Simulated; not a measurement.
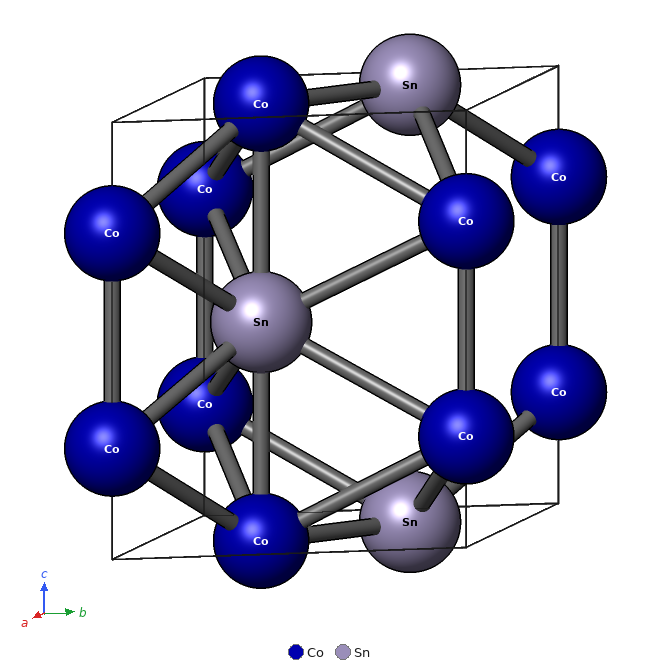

A ball-and-stick rendering, viewed slightly off an axis. The edges of the conventional unit cell are marked. Cell: a = 4.16 Å, b = 4.16 Å, c = 4.99 Å, α = 90.00°, β = 90.00°, γ = 120.00°.

The structure comes from a structure listed in the Materials Project. Earlier steps of the study may have refined or changed the cell and positions. A calculation with the program used it as input.

Question: Caption:

Answer: The formula is Co3Sn2. It belongs to space group P-6m2 (No. 187) and has a primitive hexagonal lattice. With Z = 1, the cell contains 3 Co, 2 Sn. Taking every contact within bonding distance, one finds Co 11 and Sn 8 to 9 (mean 8.5).

Method used: unnamed code, DFT PBEsol, scalar-relativistic, plane waves, PAW. It ran with plane-wave cutoff 420 eV, a 12×12×8 grid in reciprocal space, Gaussian smearing of 0.1 eV, collinear spins.

Question: Which atoms carry magnetic moments in this run, and how do they order?

Answer: The state reached is ferromagnetic. Sizes: Co 0.4 to 1.0 μB; net moment 2.3 μB in the run's cell of 5 atoms.

Question: Classify it as metallic or gapped, with the value.

Answer: No gap: in this calculation bands cross the Fermi level.

Question: Predict the Bader charges.

Answer: Co -0.41 to -0.19 e; Sn +0.39 e.

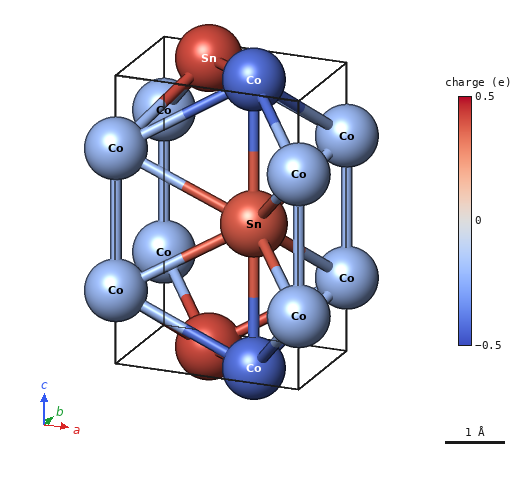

The atoms coloured by those charges. The run's cell of 5 atoms is drawn.

Question: Has the structure come to rest?

Answer: Yes. All forces vanish to within 0.01 eV/Å. The pressure is 0.0 GPa, close to zero.

A run of the calculation behind this (5 atoms in its input, 3 SCF iterations) took 4.6 min on one thread of AMD EPYC 7R13 (Zen 3), with a peak memory of 1.1 GiB. Launch command: `dft run input.yaml --threads 1 --pin off --max-ram 2560MiB --backend cpu --events-out ev --progress --plain --runs-dir out`. The host was shared, so the time is rough. The program was a development build.
